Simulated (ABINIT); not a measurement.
## InGaP$_{2}$: geometry relaxation (part 3 of 3)

Continued. System: InGaP$_{2}$ (R3m, 4 atoms in the cell). Method: Kohn-Sham DFT of a periodic cell, LDA, JTH PAW LDA v2.0 (ABINIT 10.8.3); cutoff 598.65 eV, 6×6×6 k-mesh, fermi-dirac of 0.05 eV. The structure derives from a Materials Project entry. The run did not end well.

Geometry of the input (Å; fractional positions):
```
2.0274  1.1705  6.6343
-2.0274  1.1705  6.6343
0.0000  -2.3410  6.6343
In 0.4998  0.4998  0.4998
Ga 0.9998  0.9998  0.9998
P  0.3700  0.3700  0.3700
P  0.8804  0.8804  0.8804
```

The program's output, continued
```
 Cartesian coordinates (xcart) [bohr]
  1.10717276379484E-16 -5.04077579385660E-18  1.83917769842814E+01
  1.50025481270699E-16 -8.85296258608089E-16  3.67993695633651E+01
 -9.42473614459420E-17  2.20077906982669E-17  1.36254004692715E+01
 -1.28933276899431E-16  5.02815461185964E-16  3.24067365329313E+01
 Reduced coordinates (xred)
  4.99661770739170E-01  4.99661770739170E-01  4.99661770739170E-01
  9.99753214375688E-01  9.99753214375688E-01  9.99753214375688E-01
  3.70170415361446E-01  3.70170415361446E-01  3.70170415361446E-01
  8.80415599523696E-01  8.80415599523696E-01  8.80415599523696E-01
 Cartesian forces (fcart) [Ha/bohr]; max,rms= 1.38937E-03 5.96639E-04 (free atoms)
  7.61553265987991E-20  4.73249066048739E-20 -1.38936532900239E-03
 -7.34990590317706E-20 -3.22360337713712E-19  1.25866950561782E-03
 -2.04887225062942E-19  1.36220602831455E-19 -5.46460181236846E-04
  2.02230957495914E-19  1.38814828277383E-19  6.77156004621416E-04
 Gradient of E wrt nuclear positions in reduced coordinates (gred)
  1.70467963044303E-02  1.70467963044303E-02  1.70467963044303E-02
 -1.54432259312756E-02 -1.54432259312756E-02 -1.54432259312756E-02
  6.70478469814366E-03  6.70478469814366E-03  6.70478469814366E-03
 -8.30835507129836E-03 -8.30835507129836E-03 -8.30835507129836E-03
 Scale of Primitive Cell (acell) [bohr]
  1.30116916612848E+01  1.30116916612848E+01  1.30116916611498E+01
 Real space primitive translations (rprimd) [bohr]
  3.75138685702819E+00  2.16586421146935E+00  1.22694844535025E+01
 -3.75138685702819E+00  2.16586421146935E+00  1.22694844535025E+01
  0.00000000000000E+00 -4.33172842293869E+00  1.22694844535025E+01
 Unitary Cell Volume (ucvol) [Bohr^3]=  5.98136964940106E+02
 Angles (23,13,12)= [degrees]
  3.35134819643635E+01  3.35134819643635E+01  3.35134819674140E+01
 Lengths [Bohr]
  1.30116916612848E+01  1.30116916612848E+01  1.30116916611498E+01
 Stress tensor in cartesian coordinates (strten) [Ha/bohr^3]
  3.09889490766792E-06  0.00000000000000E+00  0.00000000000000E+00
  0.00000000000000E+00  3.09889608712290E-06  0.00000000000000E+00
  0.00000000000000E+00  0.00000000000000E+00 -2.66399990409786E-06
 Total energy (etotal) [Ha]= -1.50935530070563E+02

 Difference of energy with previous step (new-old):
           Absolute (Ha)=-2.72052E-05
           Relative     =-1.80244E-07

--- Iteration: ( 5/60) Internal Cycle: (1/1)
--------------------------------------------------------------------------------

---SELF-CONSISTENT-FIELD CONVERGENCE--------------------------------------------

--- !BeginCycle
iteration_state: {dtset: 1, itime: 5, icycle: 1, }
solver: {iscf: 17, nstep: 100, nline: 4, wfoptalg: 10, }
tolerances: {tolvrs: 1.00E-09, }
...

     iter   Etot(hartree)      deltaE(h)  residm     nres2
 ETOT  1  -150.93553758549    -1.509E+02 2.769E-06 7.343E-03
 ETOT  2  -150.93553495031     2.635E-06 2.628E-06 3.849E-04
 ETOT  3  -150.93553488986     6.045E-08 2.675E-06 4.857E-05
 ETOT  4  -150.93553487955     1.031E-08 2.288E-06 4.958E-06
 ETOT  5  -150.93553487838     1.171E-09 5.468E-06 1.704E-06
 ETOT  6  -150.93553487814     2.416E-10 2.198E-06 2.079E-07
 ETOT  7  -150.93553487801     1.311E-10 2.399E-06 3.989E-08
 ETOT  8  -150.93553487797     3.885E-11 1.970E-06 1.122E-08
 ETOT  9  -150.93553487795     2.160E-11 2.373E-06 5.366E-10

 At SCF step    9       nres2   =  5.37E-10 < tolvrs=  1.00E-09 =>converged.

 Cartesian components of stress tensor (hartree/bohr^3)
  sigma(1 1)=  3.11314579E-06  sigma(3 2)=  0.00000000E+00
  sigma(2 2)=  3.11314697E-06  sigma(3 1)=  0.00000000E+00
  sigma(3 3)= -1.86012893E-06  sigma(2 1)=  0.00000000E+00

--- !ResultsGS
iteration_state: {dtset: 1, itime: 5, icycle: 1, }
comment   : Summary of ground state results
lattice_vectors:
- [  3.7511741,   2.1657414,  12.2711577, ]
- [ -3.7511741,   2.1657414,  12.2711577, ]
- [  0.0000000,  -4.3314828,  12.2711577, ]
lattice_lengths: [  13.01319,   13.01319,   13.01319, ]
lattice_angles: [ 33.508,  33.508,  33.508, ] # degrees, (23, 13, 12)
lattice_volume:   5.9815069E+02
convergence: {deltae:  2.160E-11, res2:  5.366E-10, residm:  2.373E-06, diffor: null, }
etotal    :  -1.50935535E+02
entropy   :   0.00000000E+00
fermie    :   2.02790238E-01
cartesian_stress_tensor: # hartree/bohr^3
- [  3.11314579E-06,   0.00000000E+00,   0.00000000E+00, ]
- [  0.00000000E+00,   3.11314697E-06,   0.00000000E+00, ]
- [  0.00000000E+00,   0.00000000E+00,  -1.86012893E-06, ]
pressure_GPa:  -4.2819E-02
xred      :
- [  4.9962E-01,   4.9962E-01,   4.9962E-01, In]
- [  9.9979E-01,   9.9979E-01,   9.9979E-01, Ga]
- [  3.7015E-01,   3.7015E-01,   3.7015E-01,  P]
- [  8.8044E-01,   8.8044E-01,   8.8044E-01,  P]
cartesian_forces: # hartree/bohr
- [ -5.30807026E-19,  -2.25687155E-19,  -1.22478337E-03, ]
- [  4.92548434E-19,   1.61982614E-19,   1.04953960E-03, ]
- [ -2.31102710E-19,  -1.09773634E-19,  -4.67069198E-04, ]
- [  2.69361301E-19,   1.73478175E-19,   6.42312967E-04, ]
force_length_stats: {min:   4.67069198E-04, max:   1.22478337E-03, mean:   8.45926282E-04, }
...

 Integrated electronic density in atomic spheres:
 ------------------------------------------------
 Atom  Sphere_radius  Integrated_density
    1        2.50645         11.36410663
    2        2.10359         11.08485694
    3        1.60765          1.57168908
    4        1.60765          1.60340014

---OUTPUT-----------------------------------------------------------------------

 Cartesian coordinates (xcart) [bohr]
 -2.85032745897986E-16 -1.03206228904488E-16  1.83927587199092E+01
 -5.06997146573793E-16 -8.61658261700495E-16  3.68057878386617E+01
 -1.17961526575053E-16  3.69165653780258E-17  1.36266425999921E+01
 -5.00910999830824E-16  6.95329808625621E-16  3.24118987161156E+01
 Reduced coordinates (xred)
  4.99620306494021E-01  4.99620306494021E-01  4.99620306494021E-01
  9.99791237450476E-01  9.99791237450476E-01  9.99791237450476E-01
  3.70153681455249E-01  3.70153681455249E-01  3.70153681455249E-01
  8.80435774600254E-01  8.80435774600254E-01  8.80435774600254E-01
 Cartesian forces (fcart) [Ha/bohr]; max,rms= 1.22478E-03 5.19001E-04 (free atoms)
 -5.30807025598919E-19 -2.25687155382020E-19 -1.22478336732853E-03
  4.92548434435651E-19  1.61982614361174E-19  1.04953959773869E-03
 -2.31102709898884E-19 -1.09773633592517E-19 -4.67069197577235E-04
  2.69361301062152E-19  1.73478174613363E-19  6.42312967167068E-04
 Gradient of E wrt nuclear positions in reduced coordinates (gred)
  1.50295098542004E-02  1.50295098542004E-02  1.50295098542004E-02
 -1.28790659208520E-02 -1.28790659208520E-02 -1.28790659208520E-02
  5.73147978233246E-03  5.73147978233246E-03  5.73147978233246E-03
 -7.88192371568083E-03 -7.88192371568083E-03 -7.88192371568083E-03
 Scale of Primitive Cell (acell) [bohr]
  1.30131877164060E+01  1.30131877164060E+01  1.30131877162711E+01
 Real space primitive translations (rprimd) [bohr]
  3.75117412995097E+00  2.16574139343407E+00  1.22711577043885E+01
 -3.75117412995097E+00  2.16574139343407E+00  1.22711577043885E+01
  0.00000000000000E+00 -4.33148278686813E+00  1.22711577043885E+01
 Unitary Cell Volume (ucvol) [Bohr^3]=  5.98150692331077E+02
 Angles (23,13,12)= [degrees]
  3.35075591042196E+01  3.35075591042196E+01  3.35075591072696E+01
 Lengths [Bohr]
  1.30131877164060E+01  1.30131877164060E+01  1.30131877162711E+01
 Stress tensor in cartesian coordinates (strten) [Ha/bohr^3]
  3.11314579047421E-06  0.00000000000000E+00  0.00000000000000E+00
  0.00000000000000E+00  3.11314696987627E-06  0.00000000000000E+00
  0.00000000000000E+00  0.00000000000000E+00 -1.86012893249685E-06
 Total energy (etotal) [Ha]= -1.50935534877946E+02

 Difference of energy with previous step (new-old):
           Absolute (Ha)=-4.80738E-06
           Relative     =-3.18506E-08

--- Iteration: ( 6/60) Internal Cycle: (1/1)
--------------------------------------------------------------------------------

---SELF-CONSISTENT-FIELD CONVERGENCE--------------------------------------------

--- !BeginCycle
iteration_state: {dtset: 1, itime: 6, icycle: 1, }
solver: {iscf: 17, nstep: 100, nline: 4, wfoptalg: 10, }
tolerances: {tolvrs: 1.00E-09, }
...

     iter   Etot(hartree)      deltaE(h)  residm     nres2
 ETOT  1  -150.93580874292    -1.509E+02 3.837E-03 5.238E-01
 ETOT  2  -150.93555553909     2.532E-04 8.715E-05 2.630E-02
 ETOT  3  -150.93555145187     4.087E-06 6.947E-06 5.986E-03
 ETOT  4  -150.93555101072     4.411E-07 2.149E-06 5.411E-04
 ETOT  5  -150.93555081926     1.915E-07 1.714E-06 1.435E-04
 ETOT  6  -150.93555091852    -9.926E-08 4.940E-06 2.430E-05
 ETOT  7  -150.93555091326     5.267E-09 1.751E-06 2.744E-06
 ETOT  8  -150.93555091153     1.726E-09 1.923E-06 7.333E-07
 ETOT  9  -150.93555091049     1.038E-09 1.655E-06 6.270E-08
 ETOT 10  -150.93555091045     4.462E-11 1.778E-06 2.283E-08
 ETOT 11  -150.93555091041     4.007E-11 1.527E-06 2.940E-09
 ETOT 12  -150.93555091040     8.072E-12 1.607E-06 3.683E-10

 At SCF step   12       nres2   =  3.68E-10 < tolvrs=  1.00E-09 =>converged.

 Cartesian components of stress tensor (hartree/bohr^3)
  sigma(1 1)=  3.22364609E-07  sigma(3 2)=  0.00000000E+00
  sigma(2 2)=  3.22365790E-07  sigma(3 1)=  0.00000000E+00
  sigma(3 3)=  1.04893426E-07  sigma(2 1)=  0.00000000E+00

--- !ResultsGS
iteration_state: {dtset: 1, itime: 6, icycle: 1, }
comment   : Summary of ground state results
lattice_vectors:
- [  3.7482791,   2.1640700,  12.2778105, ]
- [ -3.7482791,   2.1640700,  12.2778105, ]
- [  0.0000000,  -4.3281399,  12.2778105, ]
lattice_lengths: [  13.01835,   13.01835,   13.01835, ]
lattice_angles: [ 33.467,  33.467,  33.467, ] # degrees, (23, 13, 12)
lattice_volume:   5.9755158E+02
convergence: {deltae:  8.072E-12, res2:  3.683E-10, residm:  1.607E-06, diffor: null, }
etotal    :  -1.50935551E+02
entropy   :   0.00000000E+00
fermie    :   2.03370435E-01
cartesian_stress_tensor: # hartree/bohr^3
- [  3.22364609E-07,   0.00000000E+00,   0.00000000E+00, ]
- [  0.00000000E+00,   3.22365790E-07,   0.00000000E+00, ]
- [  0.00000000E+00,   0.00000000E+00,   1.04893426E-07, ]
pressure_GPa:  -7.3516E-03
xred      :
- [  4.9933E-01,   4.9933E-01,   4.9933E-01, In]
- [  1.0000E+00,   1.0000E+00,   1.0000E+00, Ga]
- [  3.7004E-01,   3.7004E-01,   3.7004E-01,  P]
- [  8.8059E-01,   8.8059E-01,   8.8059E-01,  P]
cartesian_forces: # hartree/bohr
- [  1.42890347E-20,   1.09082875E-20,  -8.48299003E-05, ]
- [ -3.67916138E-20,  -5.73094314E-20,  -2.80935230E-04, ]
- [  1.46233982E-20,   9.25431391E-21,   2.84302198E-05, ]
- [  7.87918090E-21,   3.71468299E-20,   3.37334910E-04, ]
force_length_stats: {min:   2.84302198E-05, max:   3.37334910E-04, mean:   1.82882565E-04, }
...

 Integrated electronic density in atomic spheres:
 ------------------------------------------------
 Atom  Sphere_radius  Integrated_density
    1        2.50645         11.36384655
    2        2.10359         11.08717730
    3        1.60765          1.57445411
    4        1.60765          1.60123840

---OUTPUT-----------------------------------------------------------------------

 Cartesian coordinates (xcart) [bohr]
  4.47259816217856E-16  2.08947923450013E-16  1.83920479325078E+01
  9.43334763279200E-16  5.86958857847002E-17  3.68350492728783E+01
  3.16459738261597E-16  8.42706531061437E-17  1.36299088088491E+01
  6.02320006378879E-16  2.72036275632372E-16  3.24349676861339E+01
 Reduced coordinates (xred)
  4.99330286090181E-01  4.99330286090181E-01  4.99330286090181E-01
  1.00004391892993E+00  1.00004391892993E+00  1.00004391892993E+00
  3.70041785987109E-01  3.70041785987109E-01  3.70041785987109E-01
  8.80585008992778E-01  8.80585008992778E-01  8.80585008992778E-01
 Cartesian forces (fcart) [Ha/bohr]; max,rms= 3.37335E-04 1.29333E-04 (free atoms)
  1.42890347416647E-20  1.09082875200167E-20 -8.48299002961086E-05
 -3.67916138109026E-20 -5.73094313771602E-20 -2.80935229604711E-04
  1.46233981728912E-20  9.25431391261848E-21  2.84302197789764E-05
  7.87918089634670E-21  3.71468299445250E-20  3.37334910121843E-04
 Gradient of E wrt nuclear positions in reduced coordinates (gred)
  1.04152544305722E-03  1.04152544305722E-03  1.04152544305722E-03
  3.44926952009927E-03  3.44926952009927E-03  3.44926952009927E-03
 -3.49060851753362E-04 -3.49060851753362E-04 -3.49060851753362E-04
 -4.14173411140312E-03 -4.14173411140312E-03 -4.14173411140312E-03
 Scale of Primitive Cell (acell) [bohr]
  1.30183496079213E+01  1.30183496079213E+01  1.30183496077867E+01
 Real space primitive translations (rprimd) [bohr]
  3.74827911726289E+00  2.16406995707950E+00  1.22778105293258E+01
 -3.74827911726289E+00  2.16406995707950E+00  1.22778105293258E+01
  0.00000000000000E+00 -4.32813991415901E+00  1.22778105293258E+01
 Unitary Cell Volume (ucvol) [Bohr^3]=  5.97551576819328E+02
 Angles (23,13,12)= [degrees]
  3.34672706733839E+01  3.34672706733839E+01  3.34672706764305E+01
 Lengths [Bohr]
  1.30183496079213E+01  1.30183496079213E+01  1.30183496077867E+01
 Stress tensor in cartesian coordinates (strten) [Ha/bohr^3]
  3.22364608547863E-07  0.00000000000000E+00  0.00000000000000E+00
  0.00000000000000E+00  3.22365789619597E-07  0.00000000000000E+00
  0.00000000000000E+00  0.00000000000000E+00  1.04893425595561E-07
 Total energy (etotal) [Ha]= -1.50935550910400E+02

 Difference of energy with previous step (new-old):
           Absolute (Ha)=-1.60325E-05
           Relative     =-1.06221E-07

--- Iteration: ( 7/60) Internal Cycle: (1/1)
--------------------------------------------------------------------------------

---SELF-CONSISTENT-FIELD CONVERGENCE--------------------------------------------

--- !BeginCycle
iteration_state: {dtset: 1, itime: 7, icycle: 1, }
solver: {iscf: 17, nstep: 100, nline: 4, wfoptalg: 10, }
tolerances: {tolvrs: 1.00E-09, }
...

     iter   Etot(hartree)      deltaE(h)  residm     nres2
 ETOT  1  -150.93555172222    -1.509E+02 5.739E-06 8.083E-04
```

Trajectory as extended XYZ (Å, eV, eV/Å), 6 frames, from step=0 to step=5
```
4
Lattice="2.0274 1.1705 6.6343 -2.0274 1.1705 6.6343 0.0000 -2.3410 6.6343" Properties=species:S:1:pos:R:3:forces:R:3 step=0 energy=-4107.07971
In    0.0000    0.0000    9.9466    0.0000   0.0000  -0.0043
Ga    0.0000    0.0000   19.8987    0.0000   0.0000  -0.0433
P     0.0000    0.0000    7.3650    0.0000   0.0000   0.0662
P     0.0000    0.0000   17.5231    0.0000   0.0000  -0.0186
4
Lattice="2.0184 1.1653 6.6039 -2.0184 1.1653 6.6039 0.0000 -2.3307 6.6039" Properties=species:S:1:pos:R:3:forces:R:3 step=1 energy=-4107.11109
In    0.0000    0.0000    9.9009    0.0000   0.0000  -0.0206
Ga    0.0000    0.0000   19.8068    0.0000   0.0000  -0.0186
P     0.0000    0.0000    7.3318    0.0000   0.0000   0.0468
P     0.0000    0.0000   17.4424    0.0000   0.0000  -0.0076
4
Lattice="1.9817 1.1441 6.4798 -1.9817 1.1441 6.4798 0.0000 -2.2883 6.4798" Properties=species:S:1:pos:R:3:forces:R:3 step=2 energy=-4107.16427
In    0.0000    0.0000    9.7137    0.0000   0.0000  -0.0862
Ga    0.0000    0.0000   19.4336    0.0000   0.0000   0.0872
P     0.0000    0.0000    7.1964    0.0000   0.0000  -0.0420
P     0.0000    0.0000   17.1143    0.0000   0.0000   0.0410
4
Lattice="1.9851 1.1461 6.4927 -1.9851 1.1461 6.4927 0.0000 -2.2923 6.4927" Properties=species:S:1:pos:R:3:forces:R:3 step=3 energy=-4107.16501
In    0.0000    0.0000    9.7325    0.0000   0.0000  -0.0714
Ga    0.0000    0.0000   19.4734    0.0000   0.0000   0.0647
P     0.0000    0.0000    7.2103    0.0000   0.0000  -0.0281
P     0.0000    0.0000   17.1489    0.0000   0.0000   0.0348
4
Lattice="1.9850 1.1461 6.4936 -1.9850 1.1461 6.4936 0.0000 -2.2921 6.4936" Properties=species:S:1:pos:R:3:forces:R:3 step=4 energy=-4107.16514
In    0.0000    0.0000    9.7330    0.0000   0.0000  -0.0630
Ga    0.0000    0.0000   19.4768    0.0000   0.0000   0.0540
P     0.0000    0.0000    7.2109    0.0000   0.0000  -0.0240
P     0.0000    0.0000   17.1516    0.0000   0.0000   0.0330
4
Lattice="1.9835 1.1452 6.4971 -1.9835 1.1452 6.4971 0.0000 -2.2904 6.4971" Properties=species:S:1:pos:R:3:forces:R:3 step=5 energy=-4107.16557
In    0.0000    0.0000    9.7327    0.0000   0.0000  -0.0044
Ga    0.0000    0.0000   19.4923    0.0000   0.0000  -0.0144
P     0.0000    0.0000    7.2126    0.0000   0.0000   0.0015
P     0.0000    0.0000   17.1638    0.0000   0.0000   0.0173
```

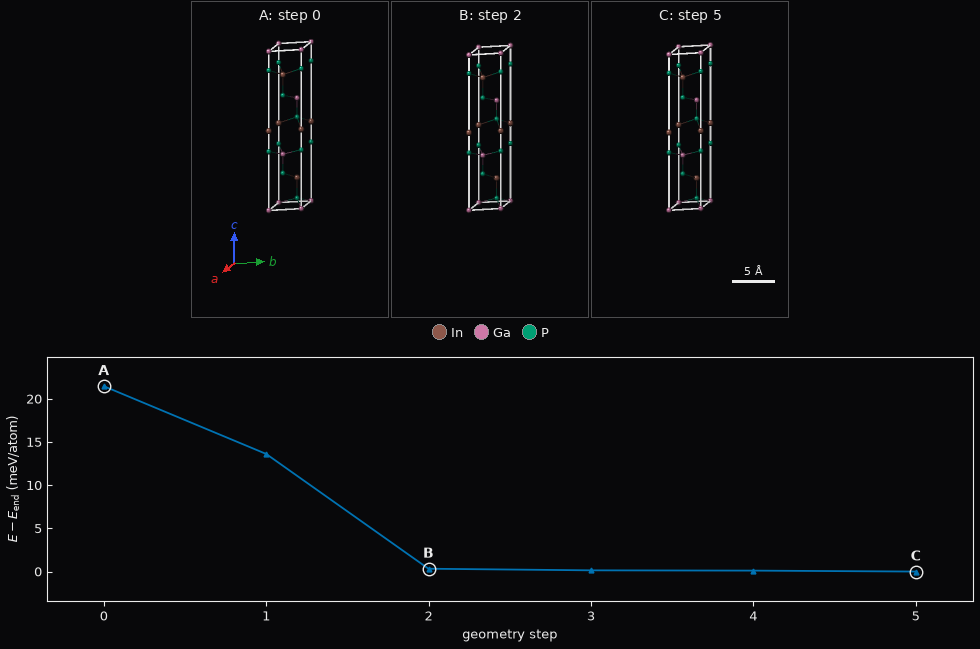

Fig. 1: Frames of the relaxation (ball-and-stick view of the cell 3 times as large as that of the calculation, set on its symmetry axes, seen slightly off an axis) above the curves, on which the letters mark them (steps are counted from 0).

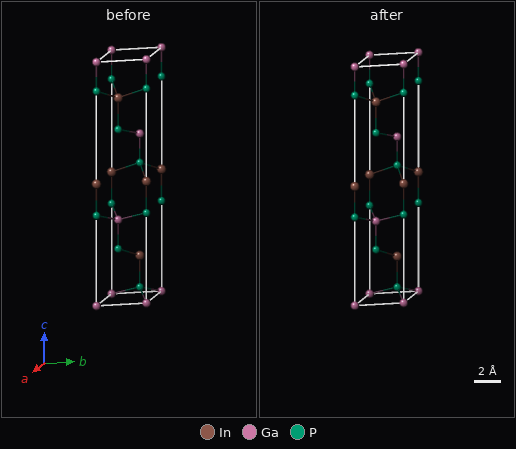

Fig. 2: Before (left) and after (right) the relaxation, at one scale (ball-and-stick view of the cell 3 times as large as that of the calculation, set on its symmetry axes, seen slightly off an axis). The run was cut off at its time limit before it had confirmed the relaxation, so the last structure need not be the relaxed one. Over 5 geometry steps the energy falls by 21.5 meV per atom. Largest force component: 0.066 eV/Å at the start, 0.017 eV/Å at the end. The atom that moves furthest relative to the cell is In1 (0.008 Å). By element the largest moves are In 0.008 Å, Ga 0.005 Å, P 0.003 Å. Cell: a = b 4.055 → 3.967 Å (−2.2 %), c 19.903 → 19.491 Å (−2.1 %). Volume −6.3 %. Among the contacts that change: In1–P3 2.582 → 2.520 Å, Ga2–P3 2.454 → 2.399 Å, In1–P4 2.523 → 2.473 Å, Ga2–P4 2.376 → 2.328 Å. The space group stays R3m (No. 160). (Atoms are counted from 1 in the order of the input.)

What the run reported

- outcome: stopped at the time limit
- space group (tolerance 0.01 Å): R3m (160)
- electrons treated: 36
- free energy: −4107.1656 eV
- gap on the k-point mesh: 0.66 eV
- pressure: −0.01 GPa
- final volume: 88.55 Å³
- largest force (length of the vector) at the end: 0.017 eV/Å
- final cell: a = 6.889 Å, b = 6.889 Å, c = 6.889 Å, α = 33.47°, β = 33.47°, γ = 33.47°
- hardware: 1 thread of Intel Xeon @ 2.50GHz (Skylake/Cascade Lake), 189 GiB of memory available, shared host

What went wrong

The run was cut off by its time limit, so the output is incomplete.
